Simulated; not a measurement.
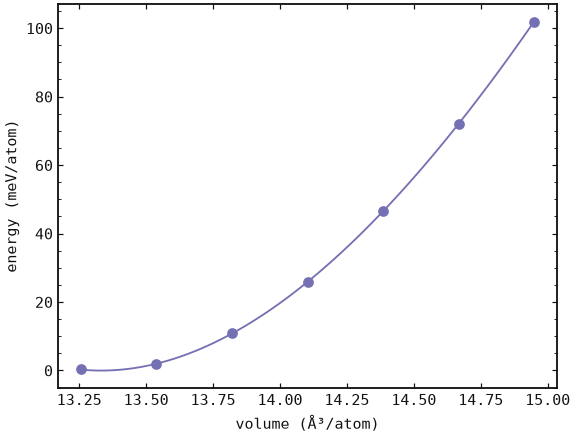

The figure shows the energy against volume for MnRh, space group Pm-3m (No. 221).

Starting cell:
```cif
data_structure
_symmetry_space_group_name_H-M 'P 1'
_symmetry_Int_Tables_number 1
_cell_length_a 3.0440
_cell_length_b 3.0440
_cell_length_c 3.0440
_cell_angle_alpha 90.000
_cell_angle_beta 90.000
_cell_angle_gamma 90.000
_cell_volume 28.21
loop_
_atom_site_label
_atom_site_type_symbol
_atom_site_fract_x
_atom_site_fract_y
_atom_site_fract_z
_atom_site_occupancy
Rh1 Rh 0.50000 0.50000 0.50000 1
Mn1 Mn 0.00000 0.00000 0.00000 1
```

Method: plane-wave DFT, collinear spins; energies at scaled volumes of the given cell, shape and fractions fixed, counted from the fit's minimum, third-order Birch-Murnaghan fit. Level: PBEsol, collinear spin.

| setting | value |
| --- | --- |
| k mesh | 9×9×9 |
| occupations | Fermi–Dirac |
| smearing width | 0.05 eV |
| potentials | built-in PAW |
| wave cutoff | 420 eV |
| density cutoff | 1680 eV |

This calculation gives: equilibrium volume 13.33 Å³/atom and bulk modulus 208 GPa.

Now the level changes from PBEsol to HSE06. The second calculation uses k mesh 6×6×6. How do these quantities change?

The equilibrium volume rises from 13.33 to 14.42 Å³/atom (+8.2 %) and the bulk modulus falls from 208 to 164 GPa (−21 %).

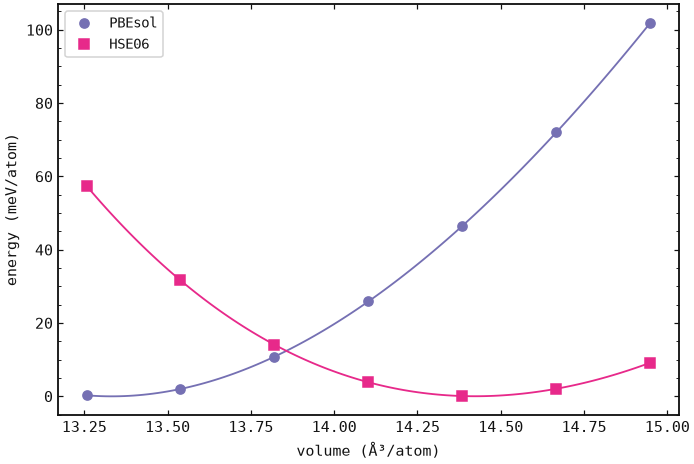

The two results together.

For HSE06, limits of the calculation: coarse k mesh; state may lie high.

V0 and the bulk modulus come from third-order Birch–Murnaghan fits.

Wall time of the runs with 2 atoms in the input: PBEsol single point (7 runs), 4.1 to 5.8 s each on one thread; PBEsol equation of state, 34 s on one thread; HSE06 single point (7 runs), 27 to 51 s each on one NVIDIA H100 GPU, with 2 threads; HSE06 equation of state, 4.3 min on 2 threads. They ran on 1 to 2 threads of AMD EPYC 7R13 (Zen 3) or Intel Xeon at 2.3 GHz, plus one NVIDIA H100 GPU for 7 of the runs. This isn't a like-for-like benchmark. The hosts were shared, and the program was a development build.
